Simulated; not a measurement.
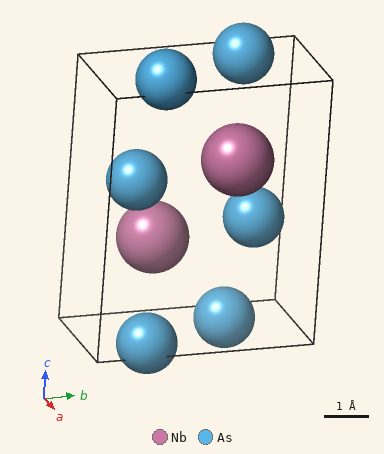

Structure drawing (spheres-only), viewed slightly off an axis. Lines trace the edges of the cell (the run's own, in a reduced setting).

```xyz
6
Lattice="0.0000 -3.4107 0.0000 -4.7174 -1.7054 -0.0003 -0.8538 -1.7054 -6.8546" Properties=species:S:1:pos:R:3 pbc="T T T"
Nb   -3.5085   -5.0535   -4.7698
Nb   -2.0627   -1.6428   -2.0851
As   -4.3465   -3.3482   -6.6594
As   -1.2247   -3.3482   -0.1955
As   -1.4781   -3.3482   -4.1593
As   -4.0931   -3.3482   -2.6956
```

Results below were computed with DFT PBE, scalar-relativistic, plane waves, PAW; the settings were a 420 eV plane-wave basis, k-points about 0.17 Å⁻¹ apart, Gaussian smearing of 0.1 eV, no spin polarisation.

### What are the atomic charges by Bader's partition?

Nb +1.16 e; As -0.73 to -0.43 e.

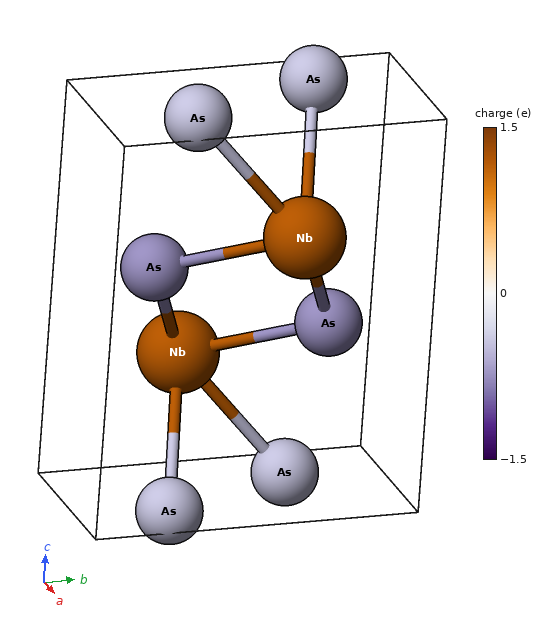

The atoms coloured by those charges.

The cell started as a structure as deposited in the Crystallography Open Database. Earlier steps of the study may have refined or changed the cell and positions. An electronic-structure calculation with the program was run on it.

A run of the PBE single point behind this (6 atoms in its input) took 8 min (wall time) on one thread of AMD EPYC (Zen 3), with a peak memory of 1.7 GiB. Launch command: `dft run input.yaml --threads 1 --pin off --max-ram 2560MiB --backend cpu --events-out ev --progress --plain --runs-dir out`. The host was shared, so the time is rough. The program was a development build.
